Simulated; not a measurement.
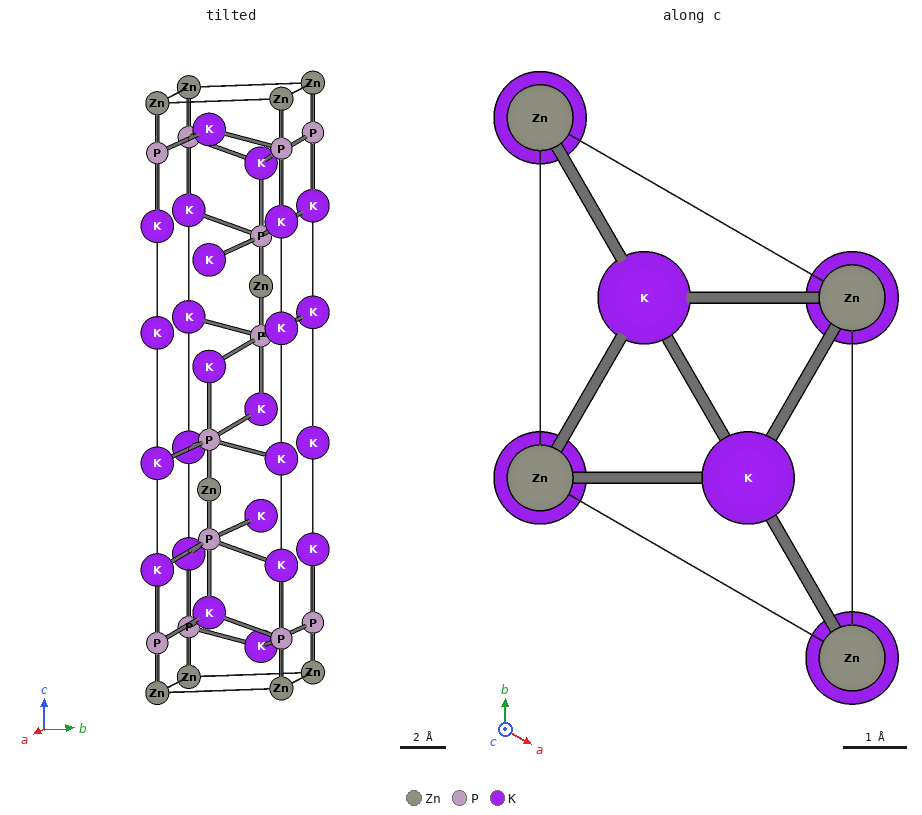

Drawn in the ball-and-stick manner and seen slightly off an axis and along the c axis. The conventional unit cell is drawn as a box. Cell: a = 5.75 Å, b = 5.75 Å, c = 26.50 Å, α = 90.00°, β = 90.00°, γ = 120.00°.

Note that this is a structure as deposited in the Crystallography Open Database, scaled to 104.6 % of the listed volume, and that it hasn't been relaxed. It was the input of a calculation with the program.

### Summary of the structure:

The structure is one of K$_{4}$ZnP$_{2}$. Space group: R-3m (No. 166). Lattice: rhombohedral (trigonal R). In the cell are 12 K, 3 Zn, 6 P, which makes 3 formula units. The Zn atoms are each bonded to two P in a linear arrangement at about 2.2 Å. Each P has seven K and one Zn in a distorted cubic arrangement (about 3.3 to 3.5 Å to K, 2.2 Å to Zn). K takes two kinds of site: 6c with three P at about 3.4 Å; 6c with four P in a distorted tetrahedral arrangement at about 3.3 to 3.5 Å. With all bonds counted the structure is a three-dimensional framework. Leaving out the bonds to K, what remains is separate ZnP2 groups.

Run with an electronic-structure code, DFT, PAW plane waves, PBEsol and these settings: 420 eV cutoff, k-points about 0.26 Å⁻¹ apart, Fermi-Dirac smearing of 0.019 eV, no spin polarisation.

### Is it conducting or gapped at this level?

A semiconductor at this level, with a gap of 0.79 eV on the k-mesh.

### How charged are the atoms, by the Bader scheme?

K +0.73 e; Zn +0.05 e; P -1.49 e.

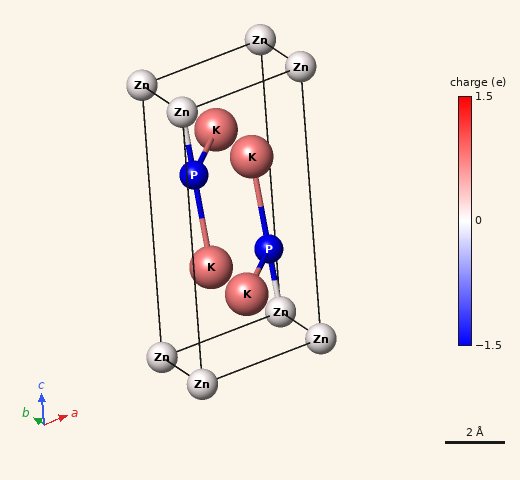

The atoms coloured by those charges. The run's cell of 7 atoms is drawn in a reduced setting, so axes and origin can differ from the first picture.

### Do the forces and the stress vanish for this geometry?

No. The largest force is 0.24 eV/Å, on P. The pressure is -1.4 GPa, so the cell would contract.

Timing: the run behind this (7 atoms in its input) took 80 s (wall time) on one thread (processor not recorded). The program was a development build.
